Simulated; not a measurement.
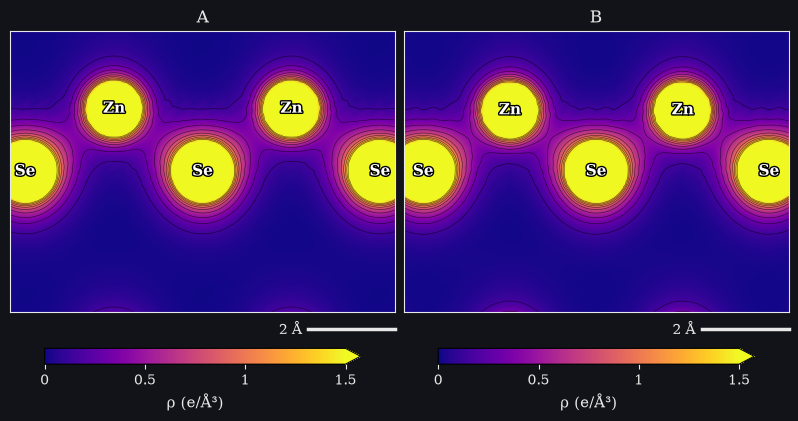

ZnSe. The valence pseudo-density of two cells that differ in size, on the (11̄0) plane of each (indices in the axes of the calculation cell), at one length scale and on one colour scale: A has 24.1 Å³ an atom and B 22.3.

These are results of Kohn-Sham DFT of a periodic cell, BPBE, built-in PAW, not measurements.

The density is the valence pseudo-density of a PAW calculation; it isn't the true density close to the nuclei.

The larger cell:

```xyz
2
Lattice="0.0000 2.8894 2.8894 2.8894 0.0000 2.8894 2.8894 2.8894 0.0000" Properties=species:S:1:pos:R:3 pbc="T T T"
Se    4.3341    4.3341    4.3341
Zn    0.0000    0.0000    0.0000
```

The smaller cell: a = 3.981 Å, b = 3.981 Å, c = 3.981 Å, α = 60.00°, β = 60.00°, γ = 60.00°.

Question: What changes from the larger cell to the smaller?

Answer: From the larger cell to the smaller, Zn–Se goes from 2.50 to 2.44 Å, and the density at its midpoint from 0.43 to 0.48 e/Å³; the pressure goes from −1.4 to 3.4 GPa; the Kohn–Sham gap goes from 1.1 eV to 1.4 eV.

Run times: of two timed runs behind this (BPBE single point; inputs of 2 atoms), the shorter took 5.4 s of wall time and the longer 5.5 s, on 2 threads of Intel Xeon at 2.5 GHz (Skylake/Cascade Lake). The hosts were shared, so the times are rough. The program was a development build.
